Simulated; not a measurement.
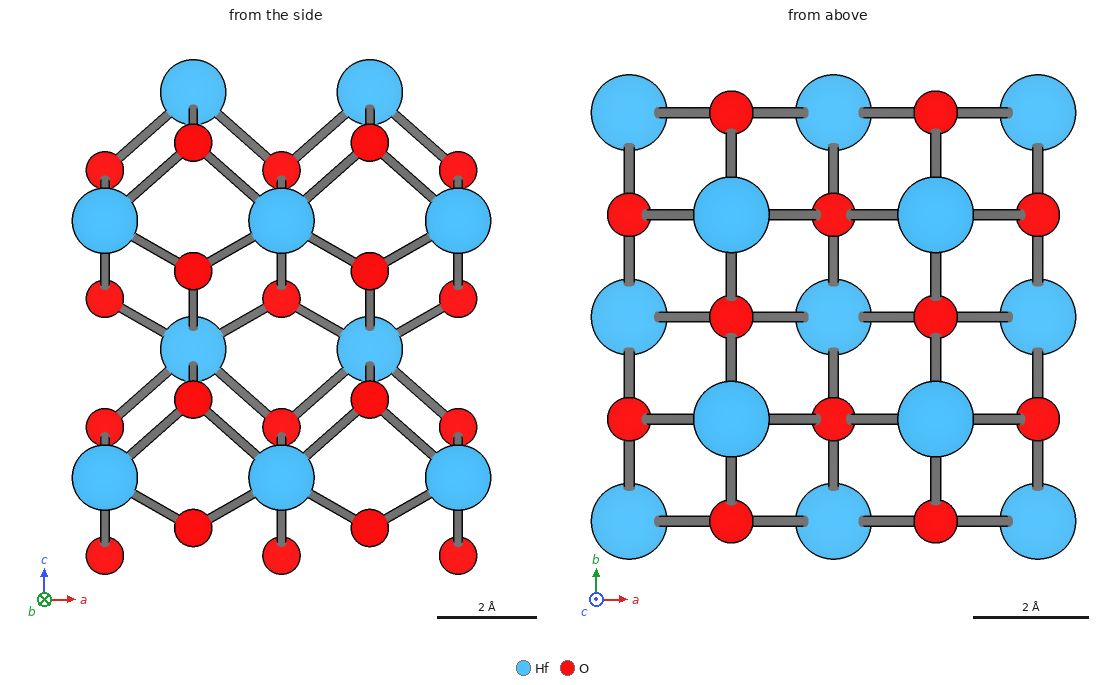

A ball-and-stick picture of a periodic slab, seen from the side and from above. The surface normal points up in side views; the vacuum is left out. 2×2 cells are drawn in the plane, with atoms at the edges repeated.

The cell holds 4 Hf, 8 O.

With which atoms do the two faces end?

The top face ends in Hf, the bottom face in O. The faces differ, so the slab can carry a dipole.

How thick is it?

About 9 Å from the lowest to the highest atom.

The structure was taken from a structure listed in the Materials Project. The crystal was then opened or pressed together across a cut. A calculation with the program used it as input.

At this level of theory the run's own cell isn't at rest (forces up to 2.7 eV/Å), so its distances can differ from those at equilibrium, the more so the softer the solid.

Run time: the r2SCAN single point behind this (12 atoms in its input) took 76 s on 2 threads of virtual AMD Turin (Zen 5), with a peak memory of 1.2 GiB. The host was shared, so the time is rough. The program was a development build.
